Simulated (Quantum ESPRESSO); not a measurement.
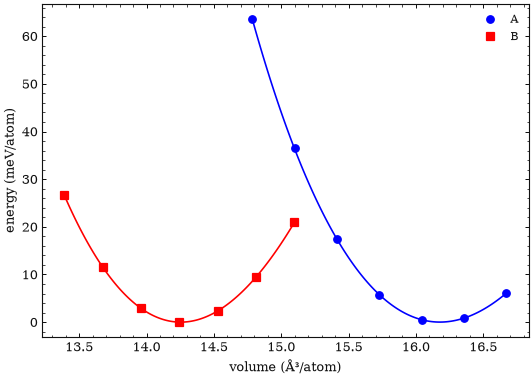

The figure compares two calculations of the energy against volume, each curve from its own zero. The first is for CeN, space group Fm-3m (No. 225).

The cell holds 2 atoms.

Method: plane-wave DFT, collinear spins; energies at scaled volumes of the given cell, shape and fractions fixed, counted from the fit's minimum, third-order Birch-Murnaghan fit (Quantum ESPRESSO 7.5). Level: PBE, collinear spin.

k mesh 9×9×9; occupations Fermi–Dirac; smearing width 0.05 eV; potentials SSSP 1.3 efficiency PBE; wave cutoff 816.3 eV; density cutoff 6531 eV.

In the second, Ce is replaced by Er on all its sites, which gives ErN in the same structure.

Which of A and B is the second calculation, and what did the change do?

Answer. B. The equilibrium volume falls from 16.18 to 14.25 Å³/atom (−12 %) and the bulk modulus rises from 138 to 147 GPa (+6.5 %).

For both, limits of the calculation: may lie on a higher state.

V0 and the bulk modulus come from third-order Birch–Murnaghan fits.

Cost: of two timed runs behind this (PBE equation of state; inputs of 2 atoms), the shorter needed 14 min of wall time and the longer 19 min, on one thread of Arm Neoverse V1. Launch command: `OMP_NUM_THREADS=1 pw.x -in pw.in > pw.out`. The hosts were shared with other jobs, which can slow a run.
